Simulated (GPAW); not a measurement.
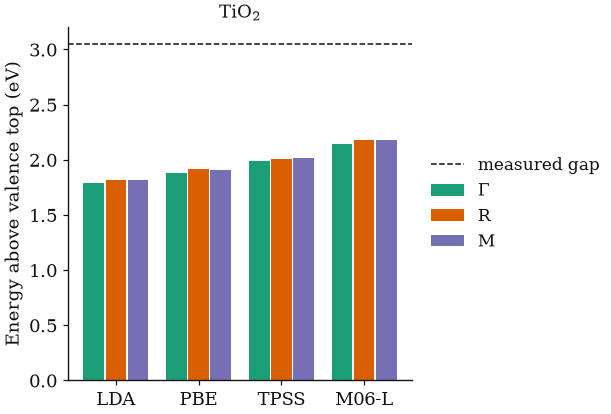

Lowest conduction level at each named k point, counted from the valence-band top at Γ, by several methods on one cell of rutile TiO2, space group P4_2/mnm, 6 atoms in the cell; a = 4.600 Å, c = 2.959 Å (tetragonal axes). All runs are without spin-orbit coupling and carry no moments. The dashed line is the measured gap, 3.05 eV (arXiv:2112.05953).

Q: How far does each method lie from the measured gap?

A: The misses are −1.26 eV for LDA, −1.17 eV for PBE, −1.06 eV for TPSS and −0.91 eV for M06-L. M06-L is closest on these settings. The measured value also holds zero-point and thermal shifts, which these runs lack.

Q: Does M06-L shift these levels rigidly from PBE?

A: The shifts are +0.26 eV at Γ, +0.26 eV at R and +0.27 eV at M, and at points that aren't plotted +0.25 eV (Z), +0.24 eV (X) and +0.25 eV (A): over the named points that both runs hold, a spread of 0.03 eV on a mean of 0.26 eV, so one shift describes them well.

Q: How do the methods rank at Γ?

A: From low to high: LDA 1.79, PBE 1.88, TPSS 1.99, M06-L 2.14 eV.

| method | program | Γ (eV) | R (eV) | M (eV) |
| --- | --- | --- | --- | --- |
| LDA | GPAW | 1.79 | 1.82 | 1.82 |
| PBE | GPAW | 1.88 | 1.92 | 1.91 |
| TPSS | GPAW | 1.99 | 2.01 | 2.02 |
| M06-L | GPAW | 2.14 | 2.18 | 2.18 |

Settings. LDA: the program's PAW data sets (release 1.2.1) made for this functional, 4×4×6 k mesh, 800 eV cutoff, Fermi-Dirac smearing of 0.05 eV (GPAW). PBE: GPAW PAW data sets (gpaw-data 1.2.1), 4×4×6 k mesh, Fermi-Dirac smearing of 0.05 eV (GPAW). TPSS: GPAW PAW data sets (gpaw-data 1.2.1), 4×4×6 k mesh, 800 eV cutoff, Fermi-Dirac smearing of 0.05 eV (GPAW 26.7.0). M06-L: GPAW PAW data sets (gpaw-data 1.2.1), 4×4×6 k mesh, 800 eV cutoff, Fermi-Dirac smearing of 0.05 eV (GPAW 26.7.0).

These are four of the 11 methods that were run on this cell. The k mesh is coarse. The cell is a database's computed one. LDA, GGA and most meta-GGA functionals understate gaps. TPSS and M06-L: the PAW data sets were made with another functional.

Wall-clock times with 6 atoms in the input, where recorded: LDA band structure, 74 s; TPSS band structure, 8.3 min; M06-L band structure, 10 min; PBE band structure, 18 min. They ran on one thread of various Arm Neoverse and Intel Xeon processors. Each time covers all that its run computed. The hosts were shared, so the times are rough.
